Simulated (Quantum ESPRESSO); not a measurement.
# Single-point calculation, with input and output: W

System: W (1 atom in the cell).
Method: Kohn-Sham DFT of a periodic cell, r2SCAN, SG15 PBE 1.2, no spin polarisation (Quantum ESPRESSO 7.5).

The structure derives from an entry of the Crystallography Open Database. The volume is scaled by 0.94.

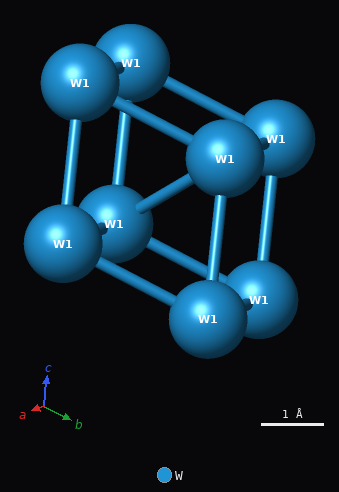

The input geometry (ball-and-stick view of the cell of the calculation, seen slightly off an axis; atoms are numbered from 1 in the order of the input). Near neighbours in the crystal (not all of them lie inside the picture): W has 8 W at 2.68 Å.

Summary:

| quantity | value |
| --- | --- |
| outcome | converged |
| space group (tolerance 0.01 Å) | Im-3m (229) |
| electrons treated | 28 |
| free energy | −7385.2328 eV |
| Fermi energy | 37.331 eV |
| gap on the k-point mesh | none (metallic) |
| pressure | 8.46 GPa |
| largest force (length of the vector) | under 0.001 eV/Å |
| hardware | 2 threads of Arm Neoverse V2, 24 GiB of memory available, shared host |
| wall time | 2.4 min (CPU time 4.8 min) |
| peak memory | 0.24 GiB |

Notes:

Further notes kept with the run: potentials made for another functional. Points of doubt noted for this run: coarse mesh; potentials made for another functional. Spin–orbit coupling is left out, which matters for W. The cell is under a pressure of 8.5 GPa at this level, so it is not at its volume of zero pressure.

The input:
```
&CONTROL
  calculation = 'scf'
  prefix = 'pwscf'
  outdir = './tmp'
  pseudo_dir = './pseudo'
  tprnfor = .true.
  tstress = .true.
  disk_io = 'nowf'
/
&SYSTEM
  ibrav = 0
  nat = 1
  ntyp = 1
  ecutwfc = 75
  nbnd = 21
  input_dft = 'r2scan'
  occupations = 'smearing'
  smearing = 'fd'
  degauss = 0.00367493
  nosym = .true.
  nr1 = 32
  nr2 = 32
  nr3 = 32
/
&ELECTRONS
  conv_thr = 1d-08
  electron_maxstep = 120
  mixing_beta = 0.5
/
ATOMIC_SPECIES
W    183.8400 W_ONCV_PBE-1.2.upf
CELL_PARAMETERS angstrom
  -1.5500431812    1.5500431812    1.5500431812
   1.5500431812   -1.5500431812    1.5500431812
   1.5500431812    1.5500431812   -1.5500431812
ATOMIC_POSITIONS crystal
W      0.0000000000    0.0000000000    0.0000000000
K_POINTS automatic
9 9 9 0 0 0
```

Run as:
```bash
OMP_NUM_THREADS=1 mpirun -n 2 pw.x -nk 2 -in pw.in > pw.out
```

Output:
```
This program is part of the open-source Quantum ESPRESSO suite
     for quantum simulation of materials; please cite
         "P. Giannozzi et al., J. Phys.:Condens. Matter 21 395502 (2009);
         "P. Giannozzi et al., J. Phys.:Condens. Matter 29 465901 (2017);
         "P. Giannozzi et al., J. Chem. Phys. 152 154105 (2020);
          URL
     in publications or presentations arising from this work. More details at

     IMPORTANT: XC functional enforced from input :
     Exchange-correlation= R2SCAN
                           (   0   0   0   0   0 497 498)
     Any further DFT definition will be discarded
     Please, verify this is what you really want

     K-points division:     npool     =       2
     Subspace diagonalization in iterative solution of the eigenvalue problem:
     a serial algorithm will be used

     G-vector sticks info
     --------------------
     sticks:   dense  smooth     PW     G-vecs:    dense   smooth      PW
     Sum         571     571    205                 8781     8781    1865

     Using Slab Decomposition

     bravais-lattice index     =            0
     lattice parameter (alat)  =       5.0734  a.u.
     unit-cell volume          =     100.5282 (a.u.)^3
     number of atoms/cell      =            1
     number of atomic types    =            1
     number of electrons       =        28.00
     number of Kohn-Sham states=           21
     kinetic-energy cutoff     =      75.0000  Ry
     charge density cutoff     =     300.0000  Ry
     scf convergence threshold =      1.0E-08
     mixing beta               =       0.5000
     number of iterations used =            8  plain     mixing
     Exchange-correlation= R2SCAN
                           (   0   0   0   0   0 497 498)

     celldm(1)=   5.073449  celldm(2)=   0.000000  celldm(3)=   0.000000
     celldm(4)=   0.000000  celldm(5)=   0.000000  celldm(6)=   0.000000

     crystal axes: (cart. coord. in units of alat)
               a(1) = (  -0.577350   0.577350   0.577350 )
               a(2) = (   0.577350  -0.577350   0.577350 )
               a(3) = (   0.577350   0.577350  -0.577350 )

     reciprocal axes: (cart. coord. in units 2 pi/alat)
               b(1) = ( -0.000000  0.866025  0.866025 )
               b(2) = (  0.866025 -0.000000  0.866025 )
               b(3) = (  0.866025  0.866025  0.000000 )

     PseudoPot. # 1 for W  read from file:
     W_ONCV_PBE-1.2.upf
     Pseudo is Norm-conserving, Zval = 28.0
     Generated using ONCVPSP code by D. R. Hamann
     Using radial grid of  602 points,  8 beta functions with:
                l(1) =   0
                l(2) =   0
                l(3) =   1
                l(4) =   1
                l(5) =   2
                l(6) =   2
                l(7) =   3
                l(8) =   3

     atomic species   valence    mass     pseudopotential
     W                28.00   183.84000     W ( 1.00)

     No symmetry found

   Cartesian axes

     site n.     atom                  positions (alat units)
         1        W      tau(   1) = (   0.0000000   0.0000000   0.0000000  )

     number of k points=   365  Fermi-Dirac smearing, width (Ry)=  0.0037

     Number of k-points >= 100: set verbosity='high' to print them.

     Dense  grid:     8781 G-vectors     FFT dimensions: (  32,  32,  32)

     WARNING: libxc functional with ID  497 depends
      on external parameters: check the user_guide of
      QE if you need to modify them or to check their
      default values.

     WARNING: libxc functional with ID  498 depends
      on external parameters: check the user_guide of
      QE if you need to modify them or to check their
      default values.

     Initial potential from superposition of free atoms

     starting charge      27.9330, renormalised to      28.0000
     Starting wfcs are random

     Self-consistent Calculation

     iteration #  1     ecut=    75.00 Ry     beta= 0.50
     Davidson diagonalization with overlap
     ethr =  1.00E-02,  avg # of iterations =  8.2

     total energy              =    -542.57445140 Ry
     estimated scf accuracy    <      48.21043038 Ry

     iteration #  2     ecut=    75.00 Ry     beta= 0.50
     Davidson diagonalization with overlap
     ethr =  1.00E-02,  avg # of iterations =  1.0

     total energy              =    -542.79459424 Ry
     estimated scf accuracy    <      14.29913087 Ry

     iteration #  3     ecut=    75.00 Ry     beta= 0.50
     Davidson diagonalization with overlap
     ethr =  1.00E-02,  avg # of iterations =  1.0

     total energy              =    -542.80408285 Ry
     estimated scf accuracy    <       0.05548110 Ry

     iteration #  4     ecut=    75.00 Ry     beta= 0.50
     Davidson diagonalization with overlap
     ethr =  1.98E-04,  avg # of iterations =  1.1

     total energy              =    -542.80457561 Ry
     estimated scf accuracy    <       0.00156944 Ry

     iteration #  5     ecut=    75.00 Ry     beta= 0.50
     Davidson diagonalization with overlap
     ethr =  5.61E-06,  avg # of iterations =  2.5

     total energy              =    -542.80459578 Ry
     estimated scf accuracy    <       0.00010122 Ry

     iteration #  6     ecut=    75.00 Ry     beta= 0.50
     Davidson diagonalization with overlap
     ethr =  3.61E-07,  avg # of iterations =  1.1

     total energy              =    -542.80460048 Ry
     estimated scf accuracy    <       0.00003250 Ry

     iteration #  7     ecut=    75.00 Ry     beta= 0.50
     Davidson diagonalization with overlap
     ethr =  1.16E-07,  avg # of iterations =  1.0

     total energy              =    -542.80460075 Ry
     estimated scf accuracy    <       0.00000043 Ry

     iteration #  8     ecut=    75.00 Ry     beta= 0.50
     Davidson diagonalization with overlap
     ethr =  1.52E-09,  avg # of iterations =  1.9

     total energy              =    -542.80460077 Ry
     estimated scf accuracy    <       0.00000002 Ry

     iteration #  9     ecut=    75.00 Ry     beta= 0.50
     Davidson diagonalization with overlap
     ethr =  6.98E-11,  avg # of iterations =  1.9

     End of self-consistent calculation

     Number of k-points >= 100: set verbosity='high' to print the bands.

     the Fermi energy is    37.3314 ev

!    total energy              =    -542.80460077 Ry
     estimated scf accuracy    <          8.5E-09 Ry
     smearing contrib. (-TS)   =      -0.00058245 Ry
     internal energy E=F+TS    =    -542.80401832 Ry

     The total energy is F=E-TS. E is the sum of the following terms:
     one-electron contribution =    -104.25734583 Ry
     hartree contribution      =      90.12270610 Ry
     xc contribution           =     -41.64206442 Ry
     ewald contribution        =    -487.02731418 Ry

     convergence has been achieved in   9 iterations

     Forces acting on atoms (cartesian axes, Ry/au):

     atom    1 type  1   force =     0.00000000    0.00000000    0.00000000

     Total force =     0.000000     Total SCF correction =     0.000013

     Computing stress (Cartesian axis) and pressure

          total   stress  (Ry/bohr**3)                   (kbar)     P=       84.57
   0.00057487  -0.00000000   0.00000000           84.57       -0.00        0.00
  -0.00000000   0.00057487   0.00000000           -0.00       84.57        0.00
   0.00000000   0.00000000   0.00057487            0.00        0.00       84.57

=------------------------------------------------------------------------------=
   JOB DONE.
=------------------------------------------------------------------------------=
```

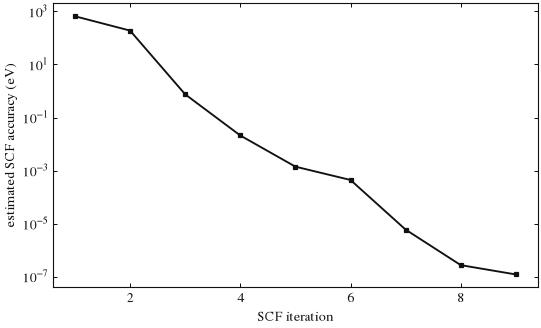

Convergence of the self-consistent field: estimated SCF accuracy against the iteration. The field takes 9 iterations in all.
